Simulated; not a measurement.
## Hf$_{16}$O$_{31}$: single-point calculation (part 2 of 2)

Continued. System: Hf$_{16}$O$_{31}$ (defect cell, 47 atoms in the cell). Method: DFT PBE, scalar-relativistic, plane waves, PAW, spin-polarised; cutoff 420 eV, 2×2×2 k-mesh, Gaussian smearing of 0.05 eV, collinear spins. The structure derives from a Materials Project entry.

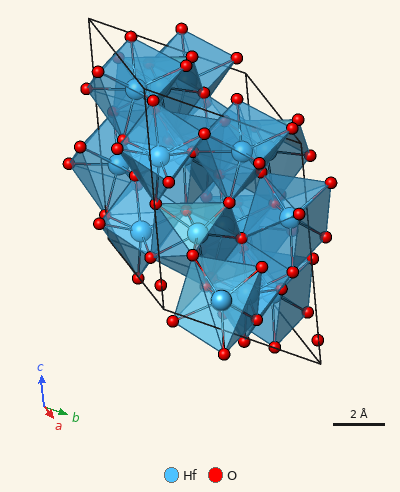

*The structure (polyhedral view of the cell of the calculation, seen slightly off an axis; polyhedra are completed across the faces of the cell). An atom can appear more than once, as a periodic image.*

Output, continued:
```
  k-point 0 ↑: bands = ["-45.2843", "-45.2556", "-45.2514", "-45.2508", "-45.2489", "-45.2470", "-45.2340", "-45.2309", "-45.2236", "-45.2159", ... 152 levels left out ..., "4.9340", "4.9357", "4.9365", "4.9376", "4.9391", "4.9397", "4.9412", "4.9418", "4.9441", "4.9462", "4.9467", "4.9486", "4.9498", "4.9512", "4.9519", "4.9533", "4.9567", "4.9584", "4.9627", "4.9630", "4.9666", "4.9684", "4.9700", "4.9736", "4.9750", "4.9775", "4.9821", "4.9837", "4.9869",
      "4.9929", "5.0206", "5.0304", "5.0361", "5.0412", "5.0553", "5.0576", "5.0605", "5.0654", "5.0664", "5.0727", "5.0755", "5.0764", "5.0870", "5.0885", "5.1122", "9.5280", "9.6238", "9.7239", "10.1378", "10.1662", "10.1923", "10.2282", "10.4260", "10.5017", "10.5488", "10.5594", "10.6486", "10.6643", "10.6786", "10.6885", "10.6970", "10.7690", "10.8489", "10.9090", "11.0304", "11.0986", "11.1819", "11.2991", "11.3355",
      "11.3486", "11.3500", "11.3812", "11.4920", "11.6911", "11.7817", "11.8082", "11.8218", "11.8338", "11.8438", "11.8639", "11.9034", "11.9543", "11.9564", "11.9936", "12.0063", "12.1399", "12.2526", "12.3478", "12.3778", "12.3902", "12.4675", "12.5157", "12.5789", "12.6574", "12.7936", "12.8310", "12.8392", "12.8466", "12.8962", "12.9566", "12.9867", "13.0242", "13.0355", "13.0996", "13.1825", "13.3803", "13.4744", "13.4917", "13.5077",
      "13.5451", "13.5886", "13.5961", "13.6209", "13.6722", "13.6934", "13.7003", "13.7114", "13.7681", "13.8665", "13.9121", "14.0152", "14.0340", "14.0765", "14.1083", "14.1679", "14.3111", "14.3216", "14.3809", "14.3938", "14.4308", "14.4663", "14.5315", "14.5662", "14.6257", "14.6846", "14.8574", "14.9546", "15.0214", "17.6895", "19.3569", "19.5991", "19.7091", "19.8038", "19.8692", "19.9835", "20.0831", "20.1069", "20.1899", "20.2976",
      "20.3186", "20.3472", "20.3707", "20.4204", "20.4328", "20.5760", "20.6424", "20.8477", "20.9253", "20.9510", "21.0508", "21.1313", "21.2082", "21.2229", "21.2554", "21.3433", "21.3470", "21.4212", "21.4558", "21.4710", "21.5389", "21.5638", "21.6711", "21.7973", "21.8755", "21.9022", "21.9491", "22.0354", "22.1204", "22.2157", "22.2817", "22.3149", "22.4636", "22.5463", "22.6270", "22.7018", "22.7843", "22.8236", "22.9001", "22.9945",
      "23.0499", "23.2413", "23.4315", "23.5134", "23.5383", "23.5578", "23.5882", "23.6083", "23.6244", "23.7382", "23.8671"]
  k-point 1 ↑: bands = ["-45.2842", "-45.2553", "-45.2518", "-45.2507", "-45.2490", "-45.2470", "-45.2342", "-45.2310", "-45.2234", "-45.2161", ... 152 levels left out ..., "4.9342", "4.9363", "4.9368", "4.9382", "4.9401", "4.9413", "4.9420", "4.9437", "4.9446", "4.9459", "4.9463", "4.9476", "4.9495", "4.9510", "4.9516", "4.9535", "4.9581", "4.9581", "4.9614", "4.9636", "4.9673", "4.9703", "4.9709", "4.9732", "4.9752", "4.9772", "4.9788", "4.9799", "4.9885",
      "5.0062", "5.0108", "5.0305", "5.0350", "5.0411", "5.0539", "5.0598", "5.0605", "5.0655", "5.0674", "5.0706", "5.0750", "5.0768", "5.0868", "5.0889", "5.1071", "9.7091", "9.7437", "10.0709", "10.1009", "10.2530", "10.2939", "10.3052", "10.3381", "10.3400", "10.3450", "10.3930", "10.4256", "10.6390", "10.6466", "10.6879", "10.7329", "10.7636", "10.8540", "10.9763", "11.0219", "11.0419", "11.0508", "11.0637", "11.1821",
      "11.3878", "11.4201", "11.4875", "11.5081", "11.5450", "11.5587", "11.6268", "11.6484", "11.7761", "11.8000", "11.8268", "11.8457", "11.9152", "12.0001", "12.0456", "12.1164", "12.2251", "12.2415", "12.2952", "12.4096", "12.4955", "12.5764", "12.6264", "12.6674", "12.7782", "12.8027", "12.8038", "12.8425", "12.8589", "12.9701", "13.0355", "13.1038", "13.1509", "13.1659", "13.2159", "13.2201", "13.2458", "13.3256", "13.3494", "13.3800",
      "13.4087", "13.4475", "13.5142", "13.5378", "13.6082", "13.7420", "13.7861", "13.8058", "13.8174", "13.8624", "13.9034", "14.0046", "14.2068", "14.3029", "14.3286", "14.3460", "14.3806", "14.4082", "14.4481", "14.4822", "14.5294", "14.5722", "14.5857", "14.5987", "14.6103", "14.6175", "14.6465", "14.7741", "14.8144", "17.7470", "19.2918", "19.6211", "19.7486", "19.8042", "19.8646", "19.9447", "20.0146", "20.1713", "20.2134", "20.2471",
      "20.3465", "20.3702", "20.4000", "20.4552", "20.4998", "20.5527", "20.6883", "20.7677", "20.8341", "20.9281", "21.0953", "21.1111", "21.1550", "21.1710", "21.2746", "21.3029", "21.3312", "21.3409", "21.4168", "21.4324", "21.5157", "21.5375", "21.7226", "21.7844", "21.8220", "21.9352", "21.9438", "21.9772", "22.0979", "22.2117", "22.3132", "22.4709", "22.5643", "22.6507", "22.6866", "22.7288", "22.7805", "22.8359", "22.9921", "23.0917",
      "23.1105", "23.2444", "23.3738", "23.4636", "23.4955", "23.5482", "23.6311", "23.7449", "23.8437", "23.8867", "23.9278"]
  k-point 2 ↑: bands = ["-45.2843", "-45.2540", "-45.2525", "-45.2514", "-45.2489", "-45.2471", "-45.2342", "-45.2308", "-45.2236", "-45.2159", ... 152 levels left out ..., "4.9350", "4.9369", "4.9375", "4.9383", "4.9390", "4.9395", "4.9403", "4.9427", "4.9440", "4.9442", "4.9467", "4.9480", "4.9497", "4.9513", "4.9528", "4.9561", "4.9567", "4.9589", "4.9603", "4.9630", "4.9668", "4.9693", "4.9707", "4.9736", "4.9749", "4.9758", "4.9823", "4.9845", "4.9886",
      "5.0027", "5.0079", "5.0305", "5.0351", "5.0420", "5.0540", "5.0591", "5.0609", "5.0652", "5.0681", "5.0727", "5.0754", "5.0757", "5.0868", "5.0888", "5.1050", "9.9553", "9.9711", "10.0405", "10.0895", "10.1373", "10.1581", "10.2096", "10.2140", "10.2556", "10.2738", "10.5881", "10.6143", "10.6478", "10.6677", "10.7506", "10.7671", "10.7890", "10.7945", "10.8399", "10.9215", "11.0244", "11.0245", "11.1521", "11.2175",
      "11.3202", "11.3511", "11.3592", "11.3882", "11.4616", "11.4885", "11.5156", "11.6086", "11.7320", "11.7566", "11.7676", "11.8426", "11.9286", "11.9952", "12.1240", "12.1370", "12.1889", "12.2514", "12.4258", "12.4461", "12.4813", "12.5259", "12.5592", "12.7319", "12.7969", "12.8829", "12.9372", "12.9417", "12.9627", "12.9743", "13.0809", "13.1491", "13.1961", "13.2180", "13.2654", "13.3068", "13.3401", "13.5085", "13.5387", "13.5510",
      "13.5587", "13.6267", "13.6409", "13.6550", "13.6705", "13.6832", "13.7157", "13.7268", "13.7910", "13.8053", "13.8488", "13.8789", "14.0124", "14.0754", "14.0865", "14.1130", "14.2804", "14.3328", "14.3674", "14.4007", "14.4532", "14.5428", "14.5660", "14.6281", "14.6817", "14.7102", "14.7233", "14.7728", "14.7781", "17.7353", "19.3551", "19.5901", "19.6770", "19.7767", "19.8996", "19.9645", "20.0257", "20.0876", "20.1964", "20.3099",
      "20.4315", "20.4467", "20.4860", "20.5123", "20.5534", "20.5773", "20.6259", "20.7992", "20.8838", "20.9364", "20.9540", "21.0114", "21.0646", "21.1031", "21.1262", "21.2163", "21.2935", "21.3335", "21.4438", "21.4770", "21.4865", "21.5689", "21.8013", "21.8795", "22.0037", "22.0461", "22.1545", "22.2002", "22.2409", "22.3188", "22.3463", "22.3619", "22.4788", "22.5270", "22.6279", "22.6768", "22.7316", "22.8385", "22.8569", "22.9879",
      "23.0513", "23.2460", "23.4998", "23.5560", "23.5810", "23.5993", "23.6674", "23.7610", "23.7690", "23.8101", "23.8841"]
  k-point 7 ↓: bands = ["-45.2842", "-45.2535", "-45.2526", "-45.2514", "-45.2494", "-45.2468", "-45.2345", "-45.2307", "-45.2233", "-45.2160", ... 152 levels left out ..., "4.9347", "4.9352", "4.9364", "4.9375", "4.9389", "4.9412", "4.9419", "4.9449", "4.9451", "4.9455", "4.9474", "4.9485", "4.9501", "4.9522", "4.9548", "4.9554", "4.9571", "4.9580", "4.9621", "4.9648", "4.9652", "4.9668", "4.9701", "4.9750", "4.9768", "4.9795", "4.9821", "4.9858", "4.9885",
      "5.0002", "5.0031", "5.0298", "5.0353", "5.0420", "5.0536", "5.0582", "5.0600", "5.0654", "5.0681", "5.0725", "5.0746", "5.0763", "5.0863", "5.0891", "5.1032", "9.7395", "9.8692", "9.9528", "9.9632", "10.0178", "10.0992", "10.4937", "10.5220", "10.5537", "10.6288", "10.6691", "10.6852", "10.6989", "10.7340", "10.7630", "10.7783", "10.8104", "10.8357", "11.0044", "11.0136", "11.0624", "11.0636", "11.1413", "11.1605",
      "11.1751", "11.1832", "11.2016", "11.2741", "11.3251", "11.4175", "11.4680", "11.4894", "11.5081", "11.5971", "11.6238", "11.7172", "11.9839", "12.1166", "12.1308", "12.1644", "12.2187", "12.2887", "12.4749", "12.5132", "12.5376", "12.5410", "12.5609", "12.5939", "12.6222", "12.7012", "12.7584", "12.8619", "12.9452", "12.9631", "12.9719", "13.0208", "13.0626", "13.1473", "13.1723", "13.2359", "13.2812", "13.3901", "13.4310", "13.4661",
      "13.5097", "13.5324", "13.5712", "13.5804", "13.6025", "13.6079", "13.6214", "13.9114", "13.9839", "14.0573", "14.1245", "14.1503", "14.2143", "14.2604", "14.2748", "14.2828", "14.2996", "14.3183", "14.3693", "14.3991", "14.5278", "14.6314", "14.6704", "14.6886", "14.7346", "14.7479", "14.7966", "14.8600", "14.9338", "17.7580", "19.4296", "19.6473", "19.7012", "19.7691", "19.8220", "19.8547", "19.9145", "20.0119", "20.0503", "20.1673",
      "20.2224", "20.3514", "20.4463", "20.5511", "20.6319", "20.7213", "20.7590", "20.8511", "20.9145", "20.9520", "21.0217", "21.0832", "21.1190", "21.1272", "21.1320", "21.2331", "21.2494", "21.3096", "21.3296", "21.4013", "21.4429", "21.6110", "21.9255", "21.9427", "22.0250", "22.1223", "22.1567", "22.1892", "22.2358", "22.3895", "22.4173", "22.5258", "22.5689", "22.5756", "22.5975", "22.6673", "22.6947", "22.7962", "22.8165", "22.9785",
      "23.1540", "23.1821", "23.2378", "23.3276", "23.4671", "23.5117", "23.6461", "23.7934", "23.8578", "23.8797", "23.9168"]
--- Löwdin populations: 47 sites ---
  site symbol       q [e]    m [muB]
     0     Hf     24.7593    -0.0000
     1     Hf     24.5871     0.0000
     2     Hf     24.5816     0.0000
     3     Hf     24.5826    -0.0000
     4     Hf     24.6266    -0.0000
     5     Hf     24.7806     0.0000
     6     Hf     24.5839    -0.0000
     7     Hf     24.5825    -0.0000
     8     Hf     24.7580    -0.0000
     9     Hf     24.5873    -0.0000
    10     Hf     24.5911    -0.0000
    11     Hf     24.5843     0.0000
    12     Hf     24.5797    -0.0000
    13     Hf     24.5826    -0.0000
    14     Hf     24.6197     0.0000
    15     Hf     24.5842    -0.0000
    16      O      6.6701    -0.0000
    17      O      6.6676    -0.0000
    18      O      6.6690     0.0000
    19      O      6.6507    -0.0000
    20      O      6.6522    -0.0000
    21      O      6.6655    -0.0000
    22      O      6.6676     0.0000
    23      O      6.6634    -0.0000
    24      O      6.6613    -0.0000
    25      O      6.6650    -0.0000
    26      O      6.6569    -0.0000
    27      O      6.6648     0.0000
    28      O      6.6659    -0.0000
    29      O      6.6589    -0.0000
    30      O      6.6643     0.0000
    31      O      6.6549    -0.0000
    32      O      6.6603     0.0000
    33      O      6.6611    -0.0000
    34      O      6.6609    -0.0000
    35      O      6.6511     0.0000
    36      O      6.6621     0.0000
    37      O      6.6530     0.0000
    38      O      6.6597     0.0000
    39      O      6.6653     0.0000
    40      O      6.6565     0.0000
    41      O      6.6531     0.0000
    42      O      6.6663    -0.0000
    43      O      6.6549    -0.0000
    44      O      6.6562    -0.0000
    45      O      6.6674    -0.0000
    46      O      6.6638    -0.0000
  spilling = 0.002557 (of n_electrons = 602.000000)
--- Bader charges: 47 sites ---
  site symbol  charge [e]  shift [e]    m [muB]
     0     Hf      2.3045     0.0050     0.0000
     1     Hf      2.6423     0.0056     0.0000
     2     Hf      2.6449     0.0055     0.0000
     3     Hf      2.6485     0.0056     0.0000
     4     Hf      2.6219     0.0055     0.0000
     5     Hf      2.3294     0.0050     0.0000
     6     Hf      2.6444     0.0056     0.0000
     7     Hf      2.6438     0.0055     0.0000
     8     Hf      2.1447     0.0042     0.0000
     9     Hf      2.6427     0.0056     0.0000
    10     Hf      2.6456     0.0056     0.0000
    11     Hf      2.6454     0.0055     0.0000
    12     Hf      2.6418     0.0055     0.0000
    13     Hf      2.6447     0.0056     0.0000
    14     Hf      2.6353     0.0056     0.0000
    15     Hf      2.6443     0.0056     0.0000
    16      O     -1.3175     0.0030     0.0000
    17      O     -1.3187     0.0030     0.0000
    18      O     -1.3187     0.0030     0.0000
    19      O     -1.3310     0.0031     0.0000
    20      O     -1.3289     0.0032     0.0000
    21      O     -1.3171     0.0031     0.0000
    22      O     -1.3174     0.0030     0.0000
    23      O     -1.3280     0.0025     0.0000
    24      O     -1.3256     0.0025     0.0000
    25      O     -1.3300     0.0025     0.0000
    26      O     -1.3401     0.0026     0.0000
    27      O     -1.3186     0.0024     0.0000
    28      O     -1.3213     0.0025     0.0000
    29      O     -1.3339     0.0026     0.0000
    30      O     -1.3259     0.0025     0.0000
    31      O     -1.3394     0.0026     0.0000
    32      O     -1.3256     0.0025     0.0000
    33      O     -1.3288     0.0025     0.0000
    34      O     -1.3296     0.0025     0.0000
    35      O     -1.3572     0.0026     0.0000
    36      O     -1.3294     0.0025     0.0000
    37      O     -1.3419     0.0026     0.0000
    38      O     -1.3296     0.0026     0.0000
    39      O     -1.3175     0.0030     0.0000
    40      O     -1.3277     0.0031     0.0000
    41      O     -1.3289     0.0031     0.0000
    42      O     -1.3179     0.0030     0.0000
    43      O     -1.3250     0.0031     0.0000
    44      O     -1.3199     0.0031     0.0000
    45      O     -1.3171     0.0030     0.0000
    46      O     -1.3161     0.0031     0.0000
  estimated error of the sums over rays = 5.3e-4 e
```

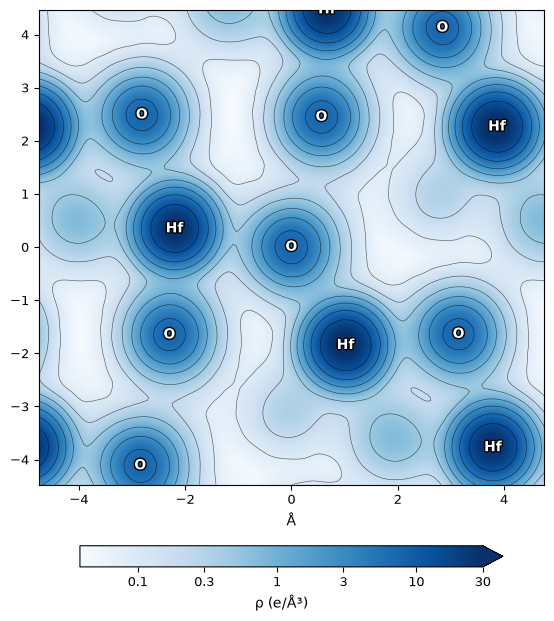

*Valence pseudo-density on the (010) plane of the calculation cell.*

Hf–O (2.01 Å): the density is about 0.97 e/Å³ at the midpoint. Hf–O (2.11 Å): ρ at the midpoint is about 0.72 e/Å³. Hf–O (2.13 Å): ρ is about 0.69 e/Å³ halfway. Hf–O (2.21 Å): ρ is about 0.55 e/Å³ halfway. Hf–O (2.23 Å): the density is about 0.51 e/Å³ at the midpoint. Away from the nuclei the density in this plane falls to 0.04 e/Å³ at its lowest. The plotted fields are those of the smooth pseudo-waves, so they aren't physical inside the PAW spheres.

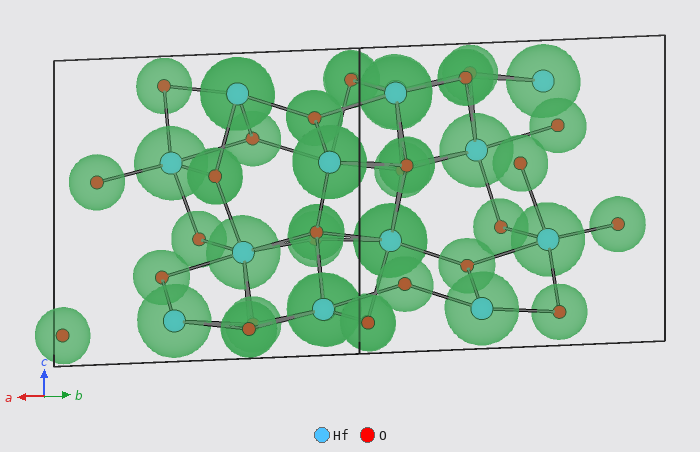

*Isosurface of the valence charge density (pseudo) at 1.5 e/Å³ (green), seen along [110]. Sticks mark near contacts. The outline is the calculation cell.*

At this value the density breaks into separate islands; it holds about 75 % of the electrons treated as valence (semicore included). It is pinched off along the Hf–O (2.01 Å), Hf–O (2.09 Å), Hf–O (2.13 Å) and Hf–O (2.18 Å) contacts. On the grid the lowest density along these lines, outside the cores, is 0.88 e/Å³ (Hf–O, 2.01 Å), 0.71 e/Å³ (Hf–O, 2.09 Å), 0.64 e/Å³ (Hf–O, 2.13 Å) and 0.57 e/Å³ (Hf–O, 2.18 Å).

Summary:

- outcome: converged
- electrons treated: 602
- free energy: −269213.8700 eV
- Fermi energy: 18.561 eV
- gap on the k-point mesh: 1.46 eV
- net moment of the cell: 0.00 μB
- integrated absolute moment: 0.00 μB
- largest force (length of the vector): 0.028 eV/Å
- hardware: 4 threads of Arm Neoverse N1, 98 GiB of memory available, shared host
- wall time: 7.6 min (CPU time 30 min)
- peak memory: 4.8 GiB

Notes:

The program warns: starting moments were lost or changed. Spin–orbit coupling is left out, which matters for Hf.
